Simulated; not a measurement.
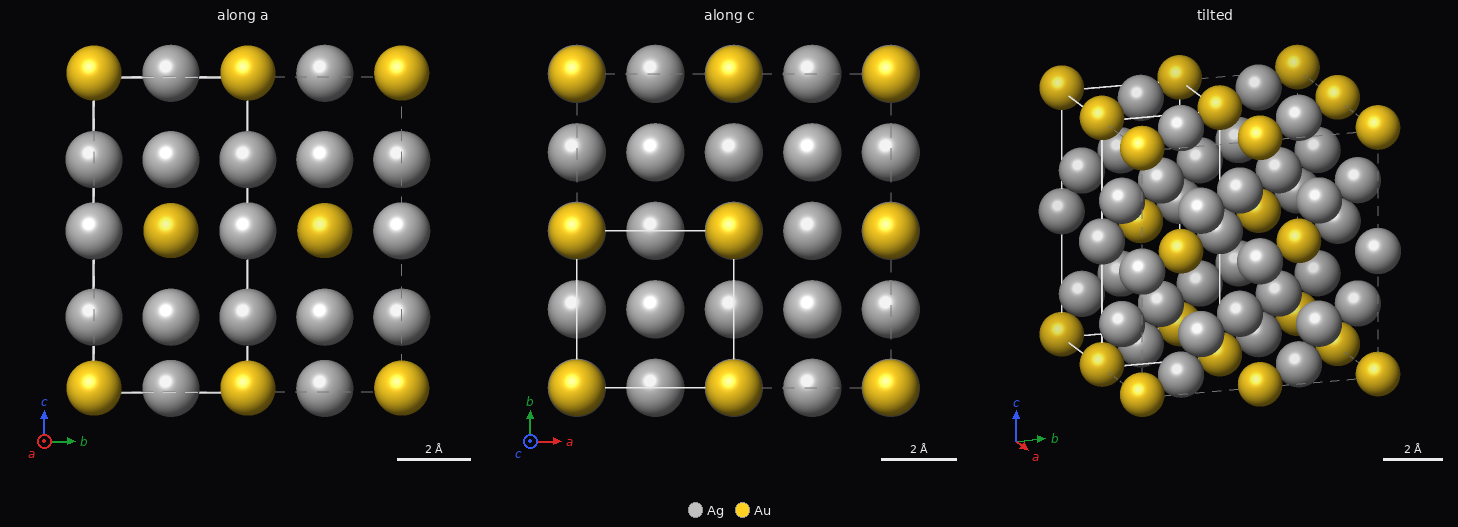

Spheres-only representation of a periodic structure, projected along the a axis, along the c axis and slightly off an axis. Shown are 2×2×1 repeats of the conventional unit cell, one of them outlined in solid lines. Cell: a = 4.226 Å, b = 4.226 Å, c = 8.653 Å, α = 90.00°, β = 90.00°, γ = 90.00°.

The stoichiometry is Ag₃Au. Symmetry: I4mm (No. 107), body-centred tetragonal lattice. The cell comprises 2 formula units: 6 Ag, 2 Au.

Source of the structure: a structure listed in the Materials Project. The cell was then strained or its atoms displaced on purpose. The program was used for an electronic-structure calculation on it.

At this level of theory the cell isn't at rest (stretched, at -5 GPa and force components up to 0.7 eV/Å), so its distances can differ from those at equilibrium, the more so the softer the solid.

The PBE single point behind this (4 atoms in its input) needed 59 s of wall time on one thread (processor not recorded). The program was a development build.
